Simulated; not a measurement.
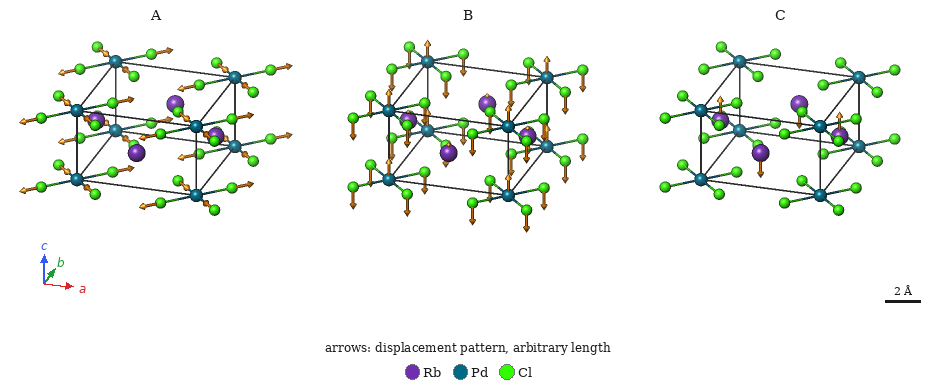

Modes of crystalline Rb$_{2}$PdCl$_{4}$, space group P4/mmm (No. 123), at the zone centre. The orange arrows are the displacements of the atoms (eigenvector over the root of the mass), of arbitrary overall length and sign. The picture is a ball-and-stick view of the cell of the calculation, seen from a free direction. Only the shorter bonds are drawn.

Level of theory: DFT PBEsol, scalar-relativistic, plane waves, PAW.

Frequencies are those without the non-analytic (LO–TO) term.

> Which are infrared-active and which Raman-active?

A is B₂g, Raman-active by symmetry (274 cm⁻¹). B is A₂u, infrared-active by symmetry (155 cm⁻¹). C is B₂u, silent by symmetry (neither infrared- nor Raman-active) (69 cm⁻¹). The crystal has a centre of inversion, so no mode is both.

Run time: the PBEsol phonon run behind this took 51 s of wall time on 2 threads of Arm Neoverse V2, with a peak memory of 0.69 GiB. The host was shared with other jobs. The program was a development build.
